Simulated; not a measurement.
Density-of-states calculation, with input and output: GdTiGe (part 2 of 3)

Continued. System: GdTiGe (P4/nmm, 6 atoms in the cell). Method: DFT PBE, spin-orbit coupling, plane waves, PAW; cutoff 420 eV, 8×8×4 k-mesh, Gaussian smearing of 0.05 eV. The structure derives from an entry of the Crystallography Open Database.

Geometry of the input (Å; fractional positions):
```
4.0700  0.0000  0.0000
0.0000  4.0700  0.0000
0.0000  0.0000  7.8081
Gd 0.5000  0.0000  0.6537
Gd 0.0000  0.5000  0.3463
Ti 0.0000  0.0000  0.0000
Ti 0.5000  0.5000  0.0000
Ge 0.5000  0.0000  0.2367
Ge 0.0000  0.5000  0.7633
```

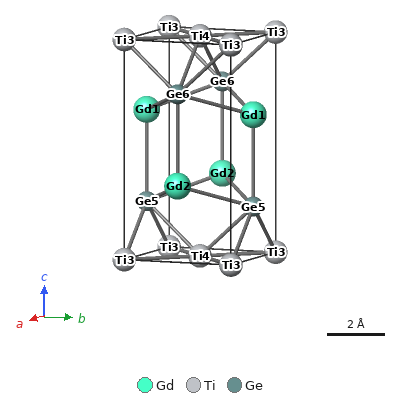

*The structure (ball-and-stick view of the cell of the calculation, seen slightly off an axis; atoms are numbered from 1 in the order of the input).*

The program's output, continued:
```
  k-point 0: bands = ["-44.0690", "-43.9770", "-43.6288", "-43.5386", "-31.8983", "-31.8723", "-28.7740", "-28.7413", "-20.7788", "-20.5560", "-20.5188", "-20.5072", "-20.2489", "-19.9403", "-19.8967", "-19.7942", "-19.7668", "-19.7417", "-19.7398", "-19.4528", "-11.8989", "-11.8059", "-11.1743", "-11.0445", "-10.9838", "-10.9826", "-10.9822", "-10.9809", "-10.9797", "-10.9790", "-10.9773", "-10.9760", "-10.4031", "-10.4027", "-10.4026", "-10.4017", "-10.3984", "-10.3984", "-10.3979", "-10.3968", "-10.3949", "-10.3923", "-10.3898", "-10.3782", "-8.1405", "-8.0041", "-7.0832", "-6.9059", "-6.4769", "-6.2627", "-5.9038", "-5.7424", "3.5923", "3.6509", "4.5313", "4.5864", "8.2467", "8.2531", "8.3557", "8.3607", "8.4807", "8.4923", "8.5725", "8.5762", "8.7009", "8.7115", "8.7899", "8.7965", "8.8002", "8.8913", "8.8954", "8.9037", "10.4230", "10.5121", "11.1824", "11.2764", "11.3021", "11.3981", "11.6350", "11.7658", "11.9043", "12.1181", "12.2672", "12.5464", "12.6219", "12.6239", "12.7203", "12.7372", "12.8114", "12.9659", "13.4429", "13.4701", "13.5053", "13.5105", "13.6403", "13.7249", "13.7416", "13.8286", "13.8554", "13.8625", "13.9390", "13.9403", "13.9557", "14.1035", "14.1675", "14.2173"]
  k-point 1: bands = ["-44.0690", "-43.9770", "-43.6288", "-43.5386", "-31.8983", "-31.8722", "-28.7741", "-28.7412", "-20.7788", "-20.5560", "-20.5188", "-20.5072", "-20.2489", "-19.9403", "-19.8967", "-19.7942", "-19.7668", "-19.7417", "-19.7398", "-19.4528", "-11.8987", "-11.8061", "-11.1734", "-11.0462", "-10.9839", "-10.9825", "-10.9822", "-10.9808", "-10.9802", "-10.9797", "-10.9765", "-10.9749", "-10.4036", "-10.4026", "-10.4022", "-10.4016", "-10.3993", "-10.3984", "-10.3971", "-10.3968", "-10.3946", "-10.3927", "-10.3896", "-10.3784", "-8.1409", "-8.0036", "-7.0817", "-6.9077", "-6.4727", "-6.2677", "-5.9044", "-5.7418", "3.7135", "3.7676", "4.3905", "4.4619", "8.2473", "8.2526", "8.3563", "8.3599", "8.4811", "8.4911", "8.5745", "8.5840", "8.7018", "8.7103", "8.7947", "8.8006", "8.8479", "8.8927", "8.8999", "8.9024", "10.0958", "10.1155", "11.2147", "11.3139", "11.3396", "11.4369", "11.7584", "11.7661", "12.0678", "12.3468", "12.4011", "12.5516", "12.5541", "12.6292", "12.6994", "12.7822", "12.8601", "13.0843", "13.1241", "13.2995", "13.4324", "13.5638", "13.6707", "13.7419", "13.7501", "13.7537", "13.8011", "13.9004", "13.9176", "13.9587", "13.9866", "13.9898", "14.2280", "14.2616"]
  k-point 2: bands = ["-44.0690", "-43.9770", "-43.6288", "-43.5386", "-31.8984", "-31.8722", "-28.7742", "-28.7411", "-20.7788", "-20.5560", "-20.5188", "-20.5072", "-20.2489", "-19.9403", "-19.8967", "-19.7942", "-19.7668", "-19.7417", "-19.7398", "-19.4528", "-11.8986", "-11.8063", "-11.1725", "-11.0479", "-10.9840", "-10.9824", "-10.9823", "-10.9807", "-10.9805", "-10.9802", "-10.9760", "-10.9741", "-10.4038", "-10.4027", "-10.4020", "-10.4015", "-10.3997", "-10.3984", "-10.3968", "-10.3967", "-10.3941", "-10.3932", "-10.3894", "-10.3785", "-8.1414", "-8.0032", "-7.0801", "-6.9096", "-6.4682", "-6.2730", "-5.9050", "-5.7412", "3.9494", "3.9657", "4.1346", "4.2551", "8.2481", "8.2520", "8.3575", "8.3585", "8.4817", "8.4897", "8.5754", "8.5812", "8.7030", "8.7088", "8.7932", "8.8008", "8.8999", "8.9000", "8.9372", "9.0108", "9.6505", "9.8160", "11.2542", "11.3557", "11.3840", "11.4801", "11.7665", "11.9486", "12.3198", "12.4610", "12.5329", "12.5612", "12.5936", "12.6743", "12.6829", "12.7045", "12.7529", "12.7821", "12.9319", "13.2946", "13.4253", "13.5812", "13.6749", "13.6957", "13.7650", "13.7708", "13.7909", "13.9084", "13.9210", "13.9331", "13.9646", "14.0093", "14.1367", "14.2963"]
  k-point 44: bands = ["-44.0222", "-44.0222", "-43.5829", "-43.5829", "-31.8765", "-31.8765", "-28.7459", "-28.7459", "-20.7082", "-20.7082", "-20.5409", "-20.5409", "-20.0418", "-20.0418", "-19.9532", "-19.9532", "-19.7363", "-19.7363", "-19.5259", "-19.5259", "-11.9199", "-11.9199", "-11.1355", "-11.1355", "-10.9813", "-10.9813", "-10.9802", "-10.9802", "-10.9799", "-10.9799", "-10.9756", "-10.9756", "-10.3986", "-10.3986", "-10.3974", "-10.3974", "-10.3973", "-10.3973", "-10.3928", "-10.3928", "-10.3898", "-10.3898", "-10.3842", "-10.3842", "-8.2101", "-8.2101", "-7.0727", "-7.0727", "-6.3572", "-6.3572", "-5.9930", "-5.9930", "4.9730", "4.9730", "4.9781", "4.9781", "8.2738", "8.2738", "8.3758", "8.3758", "8.4715", "8.4715", "8.6133", "8.6133", "8.6898", "8.6898", "8.8099", "8.8099", "8.9334", "8.9334", "9.6662", "9.6662", "9.7013", "9.7013", "10.9068", "10.9068", "10.9822", "10.9822", "11.1834", "11.1834", "11.3805", "11.3805", "12.1989", "12.1989", "12.2178", "12.2178", "12.4088", "12.4088", "12.4568", "12.4568", "13.0755", "13.0755", "13.4914", "13.4914", "13.6434", "13.6434", "13.6754", "13.6754", "13.7471", "13.7471", "13.8593", "13.8593", "13.8784", "13.8784", "14.0351", "14.0351"]
Bands: 112, of which v1, the nominal top of the filled ones, is band 88 counted from 1 (87 counted from 0)
Projection manifold: j_resolved (fully-relativistic pseudo-atomic orbitals)
Initial density: handed on by an earlier stage of this run
Starting moments: Σ|m| = 14 μB on 2 of 6 sites; this step starts from the density that it was given
iter 1 solved again at ethr=1.27e-7 eV; its pass at ethr=3.10e-3 eV (dr2=1.12e-4 eV) is discarded
SCF iter   1: F=—  HF=-32278.523800 eV  |F-HF|=—  |Δ(HF+E_count)|=         —  Δρ=4.93e-6  dr2=7.12e-8  dr2_m=7.97e-10  ethr=1.27e-7  |M|=1.37e1 ∫|m|=1.63e1 μB  |m|>n=0.0e0 m-floor=0.0e0 τ_xc=9.3e-3 mc-row=0.0e0  β_m=0.30  ⟨swp⟩=4.2  Hψ=41249  notcnv=0
preconditioner: auto → Kerker (q_TF=auto, 2.559 Å⁻¹)  [metal: Δε(μ)=0.035 eV  Ē_g=13.469 eV  σ=0.050 eV  W_gap=0.38  n_scr=38 (ndim 8)  ℏωp=26.9 eV  f_vac=0.000  D(μ)=1.98/eV (n_scr^D=8)]
spin=Noncollinear: Kerker preconditioning applied to the charge; magnetization (m_x, m_y, m_z) channels mix plain (no charge-response kernel on spin).
SCF iter   2: F=—  HF=-32278.523985 eV  |F-HF|=—  |Δ(HF+E_count)|=   1.85e-4  Δρ=2.18e-6  dr2=7.80e-9  dr2_m=5.31e-10  ethr=8.09e-11  |M|=1.37e1 ∫|m|=1.63e1 μB  |m|>n=0.0e0 m-floor=0.0e0 τ_xc=9.3e-3 mc-row=0.0e0  β_m=0.32  ⟨swp⟩=15.8  Hψ=42726  notcnv=0
SCF iter   3: F=-32278.523985 eV  HF=-32278.523985 eV  |F-HF|=1.55e-9  |Δ(HF+E_count)|=   1.72e-9  Δρ=1.67e-6  dr2=4.83e-9  dr2_m=3.64e-10  ethr=8.86e-12  |M|=1.37e1 ∫|m|=1.63e1 μB  |m|>n=0.0e0 m-floor=0.0e0 τ_xc=9.3e-3 mc-row=0.0e0  ⟨swp⟩=6.4  Hψ=27199  notcnv=0
SCF 2 converged in 3 iterations: F = -32278.523985 eV  dr2 = 4.83e-9
SCF converged after 22 iterations (19 of them on 106 bands)
Magnetization: |M| = 13.6709 μB,  M = (+0.0000, -0.0000, +13.6709) μB
Absolute magnetization: 16.2605 μB (∫|m|, with the PAW one-centre terms)
  site 0: m = (+0.0000, +0.0000, +7.0737) μB, |m| = 7.0737 μB  (R = 1.24 Å)
  site 1: m = (-0.0000, -0.0000, +7.0737) μB, |m| = 7.0737 μB  (R = 1.24 Å)
  site 2: m = (+0.0000, -0.0000, -0.4776) μB, |m| = 0.4776 μB  (R = 1.13 Å)
  site 3: m = (+0.0000, -0.0000, -0.4776) μB, |m| = 0.4776 μB  (R = 1.13 Å)
  site 4: m = (-0.0000, +0.0000, -0.0345) μB, |m| = 0.0345 μB  (R = 1.13 Å)
  site 5: m = (+0.0000, -0.0000, -0.0345) μB, |m| = 0.0345 μB  (R = 1.13 Å)
Free energy (F): -32278.523985 eV
Harris-Foulkes:  -32278.523985 eV  (|F-HF|=1.55e-9)
Internal energy: -32278.521515 eV  (E = F + TS)
E sigma→0 (E₀):  -32278.522750 eV
Entropy (-TS):   -0.002470 eV (-0.412 meV/atom)
Fermi energy:    12.833651 eV
--- Per-component energies (eV) ---
  E_band       = -509.945341
  E_kinetic    = 1578.811349
  E_local      = -10064.005111  (includes V_loc(G=0)·N_el)
  E_nonlocal   = 1428.192327
  E_hartree    = 4303.103425
  E_xc         = -815.857984
  E_vxc        = -883.513514  (∫ρ·V_xc dr)
  E_paw        = -19053.069535  (= ΣΔE_a)
  E_vpaw       = -1175.640677  (= ΣTr[D̂ρ^β])
  E_aug_tail   = 0.000847  (compensation charges beyond the density's cutoff)
  E_ewald      = -9655.696834
  E_smearing   = -0.002470  (= −TS)
  E_closure    = 0.000000  (closes the sum)
  Σ components = -32278.523985   (vs F -32278.523985, Δ=0.00e0)
--- Forces (eV/Å), atoms counted from 1 ---
  atom   1  Gd     0.00000000     0.00000000    -0.00055194
  atom   2  Gd     0.00000000     0.00000000     0.00055194
  atom   3  Ti     0.00000000     0.00000000     0.00000000
  atom   4  Ti     0.00000000     0.00000000     0.00000000
  atom   5  Ge     0.00000000     0.00000000     0.01052285
  atom   6  Ge     0.00000000     0.00000000    -0.01052285
  max |Σ_I F_I| component: 8.31e-18 eV/Å
--- Stress (GPa, compression-positive) ---
       -0.125447       0.000000       0.000000
        0.000000      -0.125447       0.000000
        0.000000       0.000000      -0.087163
  P = ⅓ Tr σ = -0.1127 GPa (-1.127 kbar)
--- Band table (eV; the first three rows and the last of 45) ---
  k-point 0: bands = ["-44.0690", "-43.9769", "-43.6288", "-43.5386", "-31.8983", "-31.8724", "-28.7740", "-28.7414", "-20.7787", "-20.5560", "-20.5188", "-20.5071", "-20.2489", "-19.9403", "-19.8966", "-19.7941", "-19.7667", "-19.7417", "-19.7398", "-19.4528", "-11.8990", "-11.8060", "-11.1744", "-11.0445", "-10.9838", "-10.9826", "-10.9822", "-10.9809", "-10.9797", "-10.9790", "-10.9773", "-10.9760", "-10.4031", "-10.4027", "-10.4026", "-10.4017", "-10.3984", "-10.3984", "-10.3979", "-10.3968", "-10.3949", "-10.3923", "-10.3899", "-10.3782", "-8.1405", "-8.0041", "-7.0832", "-6.9060", "-6.4770", "-6.2628", "-5.9038", "-5.7425", "3.5923", "3.6509", "4.5313", "4.5863", "8.2465", "8.2529", "8.3555", "8.3606", "8.4805", "8.4921", "8.5724", "8.5761", "8.7007", "8.7113", "8.7899", "8.7963", "8.8000", "8.8913", "8.8953", "8.9036", "10.4231", "10.5121", "11.1825", "11.2764", "11.3021", "11.3981", "11.6350", "11.7658", "11.9043", "12.1181", "12.2672", "12.5464", "12.6219", "12.6239", "12.7203", "12.7372", "12.8114", "12.9659", "13.4428", "13.4701", "13.5051", "13.5103", "13.6401", "13.7248", "13.7415", "13.8285", "13.8553", "13.8624", "13.9389", "13.9402", "13.9556", "14.1034", "14.1674", "14.2173", "14.3330", "14.4850", "14.6215", "14.6910", "14.7060", "15.0359"]
  k-point 1: bands = ["-44.0690", "-43.9769", "-43.6288", "-43.5386", "-31.8984", "-31.8723", "-28.7742", "-28.7413", "-20.7787", "-20.5560", "-20.5188", "-20.5071", "-20.2489", "-19.9403", "-19.8966", "-19.7941", "-19.7667", "-19.7417", "-19.7398", "-19.4528", "-11.8988", "-11.8062", "-11.1735", "-11.0462", "-10.9839", "-10.9825", "-10.9822", "-10.9808", "-10.9802", "-10.9797", "-10.9765", "-10.9750", "-10.4036", "-10.4026", "-10.4022", "-10.4016", "-10.3993", "-10.3984", "-10.3971", "-10.3968", "-10.3946", "-10.3927", "-10.3896", "-10.3784", "-8.1410", "-8.0037", "-7.0817", "-6.9078", "-6.4727", "-6.2678", "-5.9045", "-5.7418", "3.7135", "3.7676", "4.3905", "4.4619", "8.2472", "8.2525", "8.3561", "8.3598", "8.4809", "8.4909", "8.5743", "8.5839", "8.7016", "8.7101", "8.7945", "8.8005", "8.8479", "8.8927", "8.8998", "8.9023", "10.0958", "10.1155", "11.2147", "11.3139", "11.3396", "11.4369", "11.7584", "11.7662", "12.0678", "12.3468", "12.4011", "12.5517", "12.5541", "12.6292", "12.6994", "12.7822", "12.8601", "13.0842", "13.1242", "13.2994", "13.4322", "13.5637", "13.6706", "13.7417", "13.7499", "13.7536", "13.8010", "13.9003", "13.9174", "13.9585", "13.9865", "13.9897", "14.2279", "14.2614", "14.3458", "14.4796", "14.7276", "14.7606", "14.9643", "15.2391"]
  k-point 2: bands = ["-44.0690", "-43.9769", "-43.6288", "-43.5386", "-31.8985", "-31.8722", "-28.7743", "-28.7412", "-20.7787", "-20.5560", "-20.5188", "-20.5071", "-20.2489", "-19.9403", "-19.8966", "-19.7941", "-19.7667", "-19.7417", "-19.7398", "-19.4528", "-11.8987", "-11.8064", "-11.1725", "-11.0480", "-10.9840", "-10.9824", "-10.9823", "-10.9807", "-10.9805", "-10.9802", "-10.9760", "-10.9741", "-10.4038", "-10.4027", "-10.4020", "-10.4016", "-10.3997", "-10.3984", "-10.3968", "-10.3967", "-10.3941", "-10.3932", "-10.3894", "-10.3785", "-8.1415", "-8.0032", "-7.0802", "-6.9096", "-6.4683", "-6.2730", "-5.9051", "-5.7412", "3.9494", "3.9657", "4.1346", "4.2551", "8.2480", "8.2518", "8.3574", "8.3583", "8.4815", "8.4895", "8.5752", "8.5811", "8.7028", "8.7086", "8.7930", "8.8007", "8.8997", "8.8998", "8.9372", "9.0108", "9.6505", "9.8160", "11.2542", "11.3557", "11.3840", "11.4801", "11.7665", "11.9486", "12.3198", "12.4610", "12.5328", "12.5612", "12.5936", "12.6743", "12.6829", "12.7045", "12.7529", "12.7821", "12.9319", "13.2946", "13.4252", "13.5810", "13.6747", "13.6955", "13.7649", "13.7707", "13.7908", "13.9083", "13.9208", "13.9329", "13.9645", "14.0091", "14.1366", "14.2962", "14.6026", "14.8067", "14.8277", "14.8506", "14.9141", "14.9534"]
  k-point 44: bands = ["-44.0222", "-44.0222", "-43.5828", "-43.5828", "-31.8766", "-31.8766", "-28.7460", "-28.7460", "-20.7081", "-20.7081", "-20.5408", "-20.5408", "-20.0417", "-20.0417", "-19.9531", "-19.9531", "-19.7363", "-19.7363", "-19.5259", "-19.5259", "-11.9200", "-11.9200", "-11.1355", "-11.1355", "-10.9813", "-10.9813", "-10.9802", "-10.9802", "-10.9799", "-10.9799", "-10.9756", "-10.9756", "-10.3986", "-10.3986", "-10.3974", "-10.3974", "-10.3973", "-10.3973", "-10.3928", "-10.3928", "-10.3898", "-10.3898", "-10.3842", "-10.3842", "-8.2101", "-8.2101", "-7.0727", "-7.0727", "-6.3573", "-6.3573", "-5.9931", "-5.9931", "4.9730", "4.9730", "4.9781", "4.9781", "8.2736", "8.2736", "8.3756", "8.3756", "8.4713", "8.4713", "8.6131", "8.6131", "8.6896", "8.6896", "8.8097", "8.8097", "8.9332", "8.9332", "9.6662", "9.6662", "9.7013", "9.7013", "10.9068", "10.9068", "10.9822", "10.9822", "11.1834", "11.1834", "11.3804", "11.3804", "12.1989", "12.1989", "12.2178", "12.2178", "12.4088", "12.4088", "12.4568", "12.4568", "13.0755", "13.0755", "13.4912", "13.4912", "13.6433", "13.6433", "13.6752", "13.6752", "13.7471", "13.7471", "13.8591", "13.8591", "13.8783", "13.8783", "14.0349", "14.0349", "14.1123", "14.1123", "14.5214", "14.5214", "14.6559", "14.6559"]
--- Löwdin populations: 6 sites ---
  site symbol       q [e]
     0     Gd     17.7596
     1     Gd     17.7596
     2     Ti     11.4380
     3     Ti     11.4380
     4     Ge     14.6447
     5     Ge     14.6447
  spilling = 0.003583 (of n_electrons = 88.000000)
--- Occupation matrices: 2 shells (Löwdin-built; ε = 2.00e-2, provisional) ---
  Gd0 f_4F: site group C4v (4mm)
  Gd0 f_4F spinor Tr n = 7.0957  λ = 0.005 0.009 0.009 0.016 0.016 0.024 0.025 0.999 0.999 0.999 0.999 0.999 0.999 0.999  [7× z3 0.14 E3/2(0.57) | 7× x(x2-3y2) 0.14 E3/2(0.57)]
  Gd1 f_4F: site group C4v (4mm)
  Gd1 f_4F spinor Tr n = 7.0957  λ = 0.005 0.009 0.009 0.016 0.016 0.024 0.025 0.999 0.999 0.999 0.999 0.999 0.999 0.999  [7× z3 0.14 E3/2(0.57) | 7× x(x2-3y2) 0.14 E3/2(0.57)]
  Tr n, λ and their labels are of the run-group-symmetrised matrices; stabiliser: 16 of 32 elements of G0×{1,Θ} (closed), max defect 3.8e-15 at τ = 4.2e-3
```

Timing: the PBE single point with spin-orbit coupling behind this (6 atoms in its input) took 3.8 min (wall time) on 4 threads of Intel Xeon Platinum 8259CL (Skylake/Cascade Lake), with a peak memory of 2.3 GiB. Command: `dft run input.yaml --threads 4 --pin off --max-ram 8192MiB --backend cpu --events-out ev --progress --plain --runs-dir out`. The host was shared with other jobs. The program was a development build.
